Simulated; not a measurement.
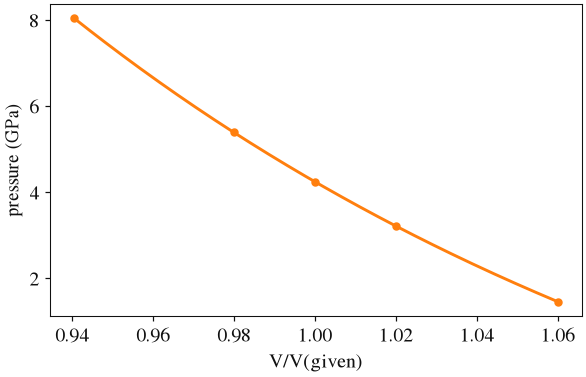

Plotted: pressure against V/V(given).

Computed with an electronic-structure code: periodic Kohn-Sham DFT of a crystal at fixed atoms, scaled to the stated factor times the given cell; pressure positive in compression. Level: PBE.

> For which of these solids was it computed?
A. Rb, Pm-3m (No. 221), 98.9 Å³/atom
B. CdTe, F-43m (No. 216), 32.9 Å³/atom
C. Nb, Fm-3m (No. 225), 18.9 Å³/atom

B, CdTe: pressure from 1.449 GPa to 8.040 GPa. The others give: Rb, pressure from −0.076 GPa to 0.097 GPa; Nb, pressure from −8.2 GPa to 8.0 GPa.

For CdTe, limits of the calculation: no spin-orbit coupling on heavy atoms; the volumes run don't bracket the minimum of the energy, so any equilibrium value is extrapolated.

Time and hardware: 15 timed runs behind this took 1.9 to 24 s of wall time each (median 5.8 s), on one thread of Arm Neoverse N1 or Arm Neoverse V2. The hosts were shared with other jobs. The program was a development build.
